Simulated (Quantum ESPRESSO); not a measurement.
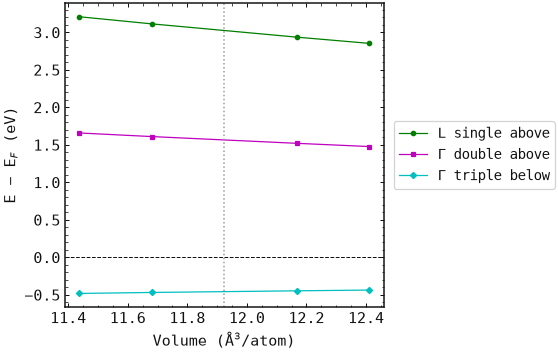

Levels at named k points against volume, from the Fermi level of each run. Each is named by its point, its degeneracy (spin aside) and its side of the Fermi level at the middle volume, where it is the nearest level on that side. One run is left out (dotted line).

System: rocksalt ZrN, space group Fm-3m (No. 225), 2 atoms in the primitive cell. The cell is scaled at fixed shape and fractional positions; at the middle volume, cubic a = 4.569 Å. Method: LDA, PseudoDojo 0.4.1 SR LDA standard, no spin polarisation, no spin-orbit coupling, 10×10×10 k mesh, 1143 eV cutoff, Fermi-Dirac smearing of 0.05 eV (Quantum ESPRESSO 7.5).

| volume | L single above (eV) | Γ double above (eV) | Γ triple below (eV) |
| --- | --- | --- | --- |
| 11.44 Å³/atom | 3.21 | 1.66 | −0.48 |
| 11.68 Å³/atom | 3.11 | 1.61 | −0.47 |
| 12.17 Å³/atom | 2.94 | 1.52 | −0.45 |
| 12.41 Å³/atom | 2.85 | 1.48 | −0.44 |

> Estimate the levels at 11.92 Å³/atom.

Fits against the logarithm of the volume give +3.03 eV for L single above, +1.57 eV for Γ double above and −0.46 eV for Γ triple below. The run gives +3.02, +1.56 and −0.46 eV; the largest miss is under 0.01 eV.

> Does any of these levels cross the Fermi level?

No: each stays on its side over the whole range; the nearest approach is 0.44 eV.

The Fermi level is that of this mesh and smearing. The pressure runs from 4 to −17 GPa along the series.

Run times: 5 timed runs behind this (LDA single point; inputs of 2 atoms) took 10 to 17 s of wall time each (median 11 s), on one thread of AMD EPYC 9R14 (Zen 4). Launch command: `OMP_NUM_THREADS=1 pw.x -in pw.in > pw.out`. The hosts were shared, so the times are rough.
